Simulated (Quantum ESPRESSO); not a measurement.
System: Si₂Mo, space group P6_222 (No. 180).

Input of the run:
```
&CONTROL
  calculation = 'scf'
  prefix = 'pwscf'
  outdir = './tmp'
  pseudo_dir = './pseudo'
  tprnfor = .true.
  tstress = .true.
  disk_io = 'nowf'
/
&SYSTEM
  ibrav = 0
  nat = 9
  ntyp = 2
  ecutwfc = 45
  ecutrho = 360
  nbnd = 44
  occupations = 'smearing'
  smearing = 'fd'
  degauss = 0.00367493
/
&ELECTRONS
  conv_thr = 1.8d-09
  electron_maxstep = 120
  mixing_beta = 0.5
/
ATOMIC_SPECIES
Mo    95.9500 mo_lda_v1.uspp.F.UPF
Si    28.0850 si_lda_v1.uspp.F.UPF
CELL_PARAMETERS angstrom
   4.5854715599    0.0000000000    0.0000000000
  -2.2927357800    3.9711348592    0.0000000000
   0.0000000000    0.0000000000    6.5797601000
ATOMIC_POSITIONS crystal
Mo     0.5000000000    0.5000000000    0.8333333333
Mo     0.0000000000    0.5000000000    0.1666666667
Mo     0.5000000000    0.0000000000    0.5000000000
Si     0.1638729800    0.3277459600    0.5000000000
Si     0.6722540400    0.8361270200    0.1666666667
Si     0.8361270200    0.1638729800    0.8333333333
Si     0.8361270200    0.6722540400    0.5000000000
Si     0.3277459600    0.1638729800    0.1666666667
Si     0.1638729800    0.8361270200    0.8333333333
K_POINTS automatic
7 7 4 0 0 0
```

Launched with:
```bash
OMP_NUM_THREADS=1 mpirun -n 2 pw.x -nk 2 -in pw.in > pw.out
```

Method: plane-wave DFT, no spin polarisation; energies at scaled volumes of the given cell, shape and fractions fixed, counted from the fit's minimum, third-order Birch-Murnaghan fit (Quantum ESPRESSO 7.5). Level: LDA.

| setting | value |
| --- | --- |
| k mesh | 7×7×4 |
| occupations | Fermi–Dirac |
| smearing width | 0.05 eV |
| potentials | GBRV 1.5 LDA |
| wave cutoff | 612.3 eV |
| density cutoff | 4898 eV |

Describe the result: the energy against volume. The volume takes the values 12.51, 12.78, 13.05, 13.31, 13.58, 13.85, 14.11 Å³/atom.

A third-order Birch–Murnaghan fit gives V0 = 13.02 Å³/atom, B0 = 228 GPa and B′ = 4.4. The energy is 14.77 meV/atom at volume 12.51 Å³/atom and 56.82 meV/atom at 14.11 Å³/atom; the lowest computed point is at volume 13.05 Å³/atom (0.05 meV/atom), in a single well.

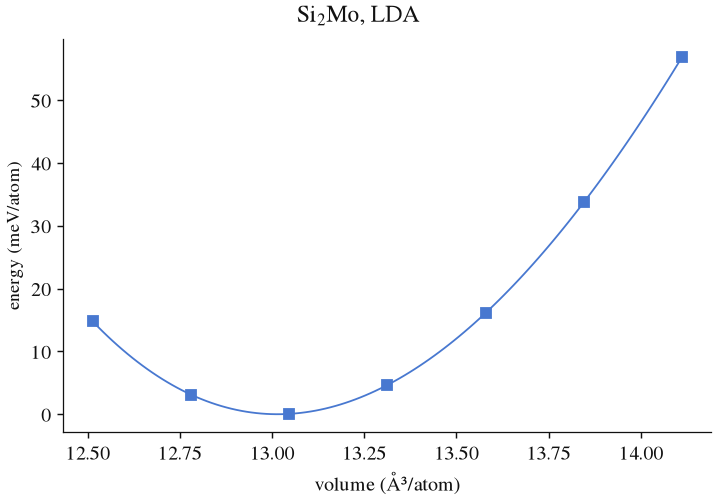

Keep in mind: shape and atomic fractions are frozen while scaling, which makes layered, chain and framework solids too stiff.

The LDA equation of state behind this (9 atoms in its input) took 10 min of wall time on 2 MPI ranks of AMD EPYC 7R43 (Zen 3). The host was shared with other jobs, which can slow a run.
